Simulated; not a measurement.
**Run report: TiPbO₃, single-point calculation**

TiPbO₃ (5 atoms in the cell), computed with DFT, PBE, plane waves, PAW, no spin polarisation.

The structure derives from an entry of the Crystallography Open Database. The geometry comes from this level: r2SCAN (a point of a series of volumes). Figures and captions count atoms from 1; the log counts them from 0 in places.

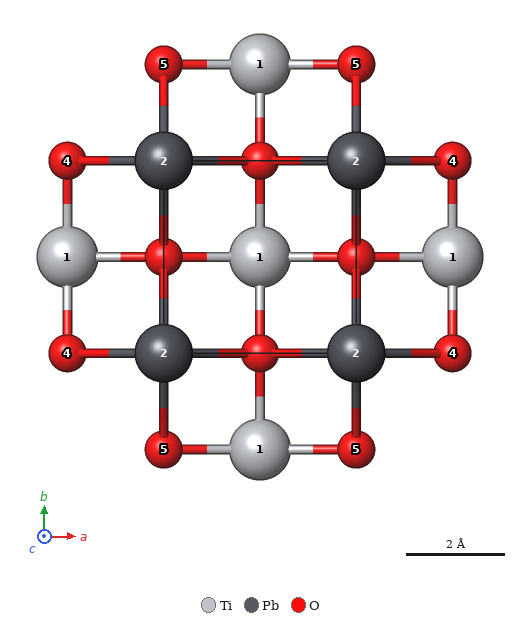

Figure 1. The structure as given in the input (ball-and-stick view of the cell of the calculation, along the c axis; bonded neighbours outside the cell are drawn too; atoms are numbered from 1 in the order of the input).

The input
```yaml
crystal:
  lattice:
    - [3.9424285336, 0.0, 0.0]
    - [0.0, 3.9424285336, 0.0]
    - [0.0, 0.0, 4.5993815374]
  atoms:
    - { symbol: Ti, position: [0.5, 0.5, 0.5225141878] }
    - { symbol: Pb, position: [0.0, 0.0, -0.0259549082] }
    - { symbol: O, position: [0.5, 0.5, 0.1340982137] }
    - { symbol: O, position: [0.5, 0.0, 0.6252712534] }
    - { symbol: O, position: [0.0, 0.5, 0.6252712534] }
kpoints:
  mp_grid: { grid: [4, 4, 2] }
hamiltonian:
  xc: pbe
scf:
  occupations: { method: fermi_dirac, width: 0.02 }
  n_extra_bands: 5
output:
  forces: true
  stress: true
  eigenvalues: true
basis:
  ecutwfc: 260
```

Launched with:
```bash
dft run input.yaml --threads 2 --pin off --max-ram 3686MiB --backend cpu --events-out ev --progress --plain --runs-dir out
```

The program's output
```
Warning: basis.ecutwfc = 260 eV is below the records' recommended 420 eV, and the density's cutoff is lower with it unless basis.ecutrho_ratio is high enough to keep the records' density cutoff: compare with a run at a higher cutoff
scf.n_extra_bands = 5 over 22 filled bands (N_el = 44.0): the run solves 27 bands
Engine: dft, x86_64-unknown-linux-gnu
Pseudopotentials: kind: paw
Pseudopotential: Ti, paw, valence charge 12, recommended cutoff 420 eV (normal), Ti.paw
Pseudopotential: Pb, paw, valence charge 14, recommended cutoff 420 eV (normal), Pb.paw
Pseudopotential: O, paw, valence charge 6, recommended cutoff 420 eV (normal), O.paw
Functional definition: PBE
  parameter kappa = 0.804
  parameter beta = 0.06672455060314922
  exchange = pbe_x(kappa = kappa, mu = beta*pi^2/3)
  correlation = pbe_c(beta = beta)
Crystal: 5 atoms, lattice volume = 71.487 Å³
Basis set: ecut = 260 eV, 685 PW (Γ), exchange–correlation on 48×48×50 points (8 copies of the dense FFT grid, shifted against one another)
Bands: 27, of which v1, the nominal top of the filled ones, is band 22 counted from 1 (21 counted from 0)
Symmetry: 8 space group operations
Space group: P4mm (ITA 99), of the structure as read, at distance tolerance 4.2e-5 Å
k-points: 12 of 32
Non-local potential: Ti, projectors of the file, l = 0: 3, l = 1: 2, l = 2: 3, l = 3: 1
Non-local potential: Pb, projectors of the file, l = 0: 2, l = 1: 2, l = 2: 2, l = 3: 2
Non-local potential: O, projectors of the file, l = 0: 2, l = 1: 2, l = 2: 1
PAW form: soft (Blöchl's): semilocal exchange-correlation on the pseudo side does not see the compensation charge
PAW one-centre angular grid: Ti, 590 points (default); XC on 64 Gauss nodes
PAW one-centre angular grid: Pb, 590 points (default); XC on 64 Gauss nodes
PAW one-centre angular grid: O, 110 points (default); XC on 64 Gauss nodes
Initial density: superposition of atomic densities (neutral atoms: chi_scale 0, normalization atom), corrected by the library's trained network
Initial wavefunctions: pseudopotential atomic-orbital guess
Functional: x = pbe(κ = 0.804, μ = 0.2195149727645171), c = pbe(β = 0.06672455060314922)
SCF iter   1: F=—  HF=-16107.190853 eV  |F-HF|=—  |Δ(HF+E_count)|=         —  Δρ=4.25e-2  dr2=4.34e-1  ethr=1.77e-3  ⟨swp⟩=6.5  Hψ=1509  notcnv=0
preconditioner: auto → Resta (q_TF=auto, 2.516 Å⁻¹)  ε∞=5.5  [insulator: Δε(μ)=1.710 eV  Ē_g=12.358 eV  σ=0.020 eV  W_gap=1.00  n_scr=18 (ndim 8)  ℏωp=26.4 eV  f_vac=0.008  D(μ)=0.00/eV (n_scr^D=0)  ε∞_Penn≈5.5]
SCF iter   2: F=—  HF=-16107.084441 eV  |F-HF|=—  |Δ(HF+E_count)|=   1.06e-1  Δρ=1.56e-2  dr2=3.34e-2  ethr=9.87e-4  ⟨swp⟩=2.1  Hψ=585  notcnv=0  defer=12
SCF iter   3: F=—  HF=-16107.094775 eV  |F-HF|=—  |Δ(HF+E_count)|=   1.03e-2  Δρ=4.33e-3  dr2=4.16e-3  ethr=7.59e-5  ⟨swp⟩=2.0  Hψ=576  notcnv=0  defer=12
SCF iter   4: F=—  HF=-16107.096467 eV  |F-HF|=—  |Δ(HF+E_count)|=   1.69e-3  Δρ=2.56e-4  dr2=2.00e-5  ethr=9.45e-6  ⟨swp⟩=2.0  Hψ=464  notcnv=0  defer=12
SCF iter   5: F=—  HF=-16107.096163 eV  |F-HF|=—  |Δ(HF+E_count)|=   3.04e-4  Δρ=6.25e-5  dr2=2.55e-6  ethr=4.54e-8  ⟨swp⟩=2.0  Hψ=574  notcnv=0  defer=12
SCF iter   6: F=—  HF=-16107.096164 eV  |F-HF|=—  |Δ(HF+E_count)|=   3.29e-7  Δρ=1.90e-5  dr2=3.20e-7  ethr=5.79e-9  ⟨swp⟩=2.1  Hψ=460  notcnv=0  defer=12
SCF iter   7: F=-16107.096164 eV  HF=-16107.096164 eV  |F-HF|=2.62e-10  |Δ(HF+E_count)|=   6.08e-8  Δρ=4.87e-6  dr2=1.34e-8  ethr=2.27e-10  ⟨swp⟩=9.0  Hψ=1248  notcnv=0
SCF 1 converged in 7 iterations: F = -16107.096164 eV  dr2 = 1.34e-8
  greatest PAW one-centre occupation: 1.017 electrons in one spin orbital (limit 2), on the Ti atom at site 0 (counted from 0), in its partial waves of l = 1
SCF converged after 7 iterations
Free energy (F): -16107.096164 eV
Harris-Foulkes:  -16107.096164 eV  (|F-HF|=2.62e-10)
Internal energy: -16107.096164 eV  (E = F + TS)
E sigma→0 (E₀):  -16107.096164 eV
Fermi energy:    9.439175 eV
--- Per-component energies (eV) ---
  E_band       = -255.399965
  E_kinetic    = 1103.528716
  E_local      = -2966.722020  (includes V_loc(G=0)·N_el)
  E_nonlocal   = 474.815919
  E_hartree    = 1137.787738
  E_xc         = -547.219500
  E_vxc        = -546.211778  (∫ρ·V_xc dr)
  E_paw        = -11913.248570  (= ΣΔE_a)
  E_vpaw       = -596.426225  (= ΣTr[D̂ρ^β])
  E_aug_tail   = 0.041644  (compensation charges beyond the density's cutoff)
  E_ewald      = -3396.080090
  E_smearing   = -0.000000  (= −TS)
  E_closure    = 0.000000  (closes the sum)
  Σ components = -16107.096164   (vs F -16107.096164, Δ=0.00e0)
--- Forces (eV/Å), atoms counted from 1 ---
  atom   1  Ti     0.00000000     0.00000000    -0.54179256
  atom   2  Pb    -0.00000000     0.00000000     0.03239301
  atom   3  O     -0.00000000     0.00000000     1.33399216
  atom   4  O      0.00000000     0.00000000    -0.41232349
  atom   5  O      0.00000000     0.00000000    -0.41232349
  max |Σ_I F_I| component: 5.44e-5 eV/Å
--- Stress (GPa, compression-positive) ---
       -8.997344       0.000000       0.000000
        0.000000      -8.997344       0.000000
        0.000000       0.000000      -6.857456
  P = ⅓ Tr σ = -8.2840 GPa (-82.840 kbar)
--- Band table (eV; the first three rows and the last of 12) ---
  k-point 0: bands = ["-48.6337", "-24.8733", "-24.7571", "-24.7571", "-9.3000", "-8.4484", "-8.2275", "-7.1376", "-7.1376", "-7.1128", "-7.0742", "-6.9424", "2.0897", "4.9872", "4.9872", "5.6334", "6.1756", "6.1756", "6.3989", "6.7828", "7.3922", "7.3922", "10.3222", "11.8772", "11.8772", "12.5259", "13.1064"]
  k-point 1: bands = ["-48.6343", "-24.8924", "-24.7562", "-24.7562", "-9.1152", "-8.4179", "-8.2742", "-7.1424", "-7.1424", "-7.1100", "-7.0865", "-6.9820", "1.3847", "4.8331", "4.8331", "5.4085", "6.3767", "6.3767", "6.7251", "7.4319", "7.4319", "7.5452", "10.3270", "11.1749", "12.1249", "12.1249", "12.5291"]
  k-point 2: bands = ["-48.6325", "-24.8724", "-24.7785", "-24.7411", "-9.0904", "-8.4521", "-8.2236", "-7.1566", "-7.1306", "-7.1208", "-7.0290", "-6.8990", "1.8060", "4.7094", "5.1946", "5.2173", "6.2662", "6.4619", "6.6275", "6.7875", "6.8245", "7.5067", "11.0386", "11.2116", "11.9424", "12.8676", "12.9696"]
  k-point 11: bands = ["-48.6308", "-24.8792", "-24.7955", "-24.7955", "-8.5005", "-8.5005", "-8.2806", "-7.1101", "-7.0784", "-6.9495", "-6.7950", "-6.7950", "1.7027", "4.0171", "4.1972", "4.1972", "4.9784", "4.9939", "5.3706", "7.7469", "7.7469", "8.2597", "11.5565", "11.5565", "11.9829", "13.6954", "14.4361"]
```

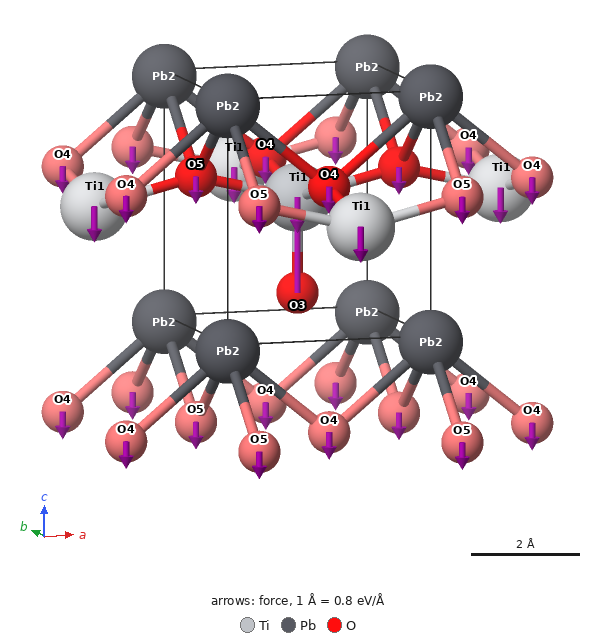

Figure 2. Forces on the atoms as pink arrows (ball-and-stick view of the cell of the calculation, seen slightly off an axis; neighbours outside the cell are drawn fainter; atoms are numbered from 1 in the order of the input); the smallest are left out. The largest act on O3 (1.33 eV/Å); Ti1 (0.54 eV/Å); O4, O5 (0.41 eV/Å). 

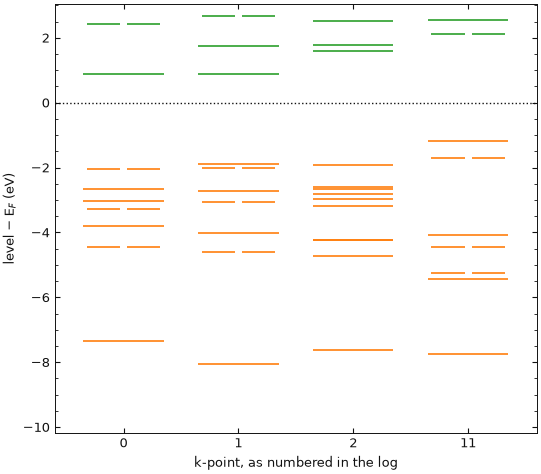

Figure 3. Kohn–Sham levels near the Fermi level (dotted) at the few k-points that the log prints; levels within 0.02 eV of each other stand side by side. Among these points the highest filled and lowest empty levels are 2.06 eV apart; the gap on the full mesh, 1.77 eV, has an edge at a point that isn't printed.

Key numbers

- outcome: converged
- space group (tolerance 0.01 Å): P4mm (99)
- electrons treated: 44
- free energy: −16107.0962 eV
- Fermi energy: 9.439 eV
- gap on the k-point mesh: 1.77 eV
- pressure: −8.28 GPa
- largest force (length of the vector): 1.334 eV/Å
- hardware: 2 threads of Intel Xeon (Granite Rapids), 32 GiB of memory available, shared host
- wall time: 0.81 s (CPU time 1.4 s)
- peak memory: 0.35 GiB

Remarks

The program warns: the cutoff is below the recommended one. Spin–orbit coupling is left out, which matters for Pb. The k-point mesh is coarse for a cell of this size, so the results may not be converged.
